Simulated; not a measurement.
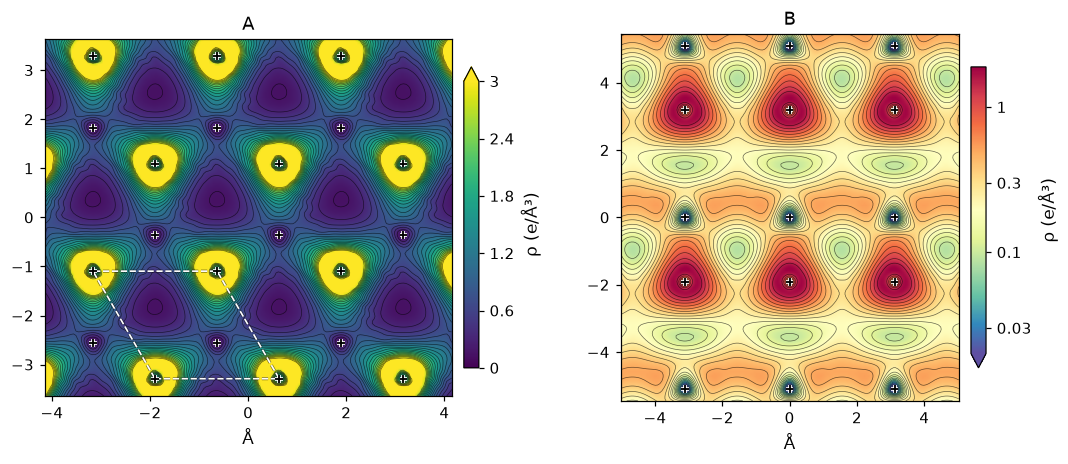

The valence pseudo-density of 2 systems, each on a plane through atoms (crosses mark nuclei in the plane).

Level of theory: Kohn-Sham DFT of a periodic cell, PBE, NC.

System 1: SiC, the (100) plane of the conventional cell. Space group P6₃mc; a cell that goes back to a database of computed crystals (as listed there, or changed since), not necessarily the ambient phase; computed pressure about −4 GPa in this cell.

```yaml
crystal:
  lattice:
    - [3.11617, 0.00000, 0.00000]
    - [-1.55808, 2.69868, 0.00000]
    - [0.00000, 0.00000, 10.20317]
  atoms:
    - { symbol: Si, position: [0.00000, 0.00000, 0.18789] }
    - { symbol: Si, position: [0.00000, 0.00000, 0.68789] }
    - { symbol: Si, position: [0.33333, 0.66667, 0.43784] }
    - { symbol: Si, position: [0.66667, 0.33333, 0.93784] }
    - { symbol: C, position: [0.00000, 0.00000, 0.00046] }
    - { symbol: C, position: [0.00000, 0.00000, 0.50046] }
    - { symbol: C, position: [0.33333, 0.66667, 0.24980] }
    - { symbol: C, position: [0.66667, 0.33333, 0.74980] }
```

System 2: BN, the (001) plane of the conventional cell. Space group P6₃/mmc; computed pressure about −4 GPa in this cell.

Which map belongs to which system?

Answer. Panel A is system 2, BN: the plane holds N and B. B–N (1.46 Å): ρ at the midpoint is about 1.7 e/Å³. Panel B is system 1, SiC: the plane holds Si and C. Si–C (1.91 Å): the density is about 0.84 e/Å³ at the midpoint.

Timing: of two timed runs behind this (PBE single point; inputs of 4 to 8 atoms), the shorter took 5 s of wall time and the longer 16 s, on 2 threads of Arm Neoverse V1. Launch command: `dft run input.yaml --threads 2 --pin off --max-ram 5120MiB --backend cpu --events-out ev --progress --plain --runs-dir out`. The hosts were shared with other jobs. The program was a development build.
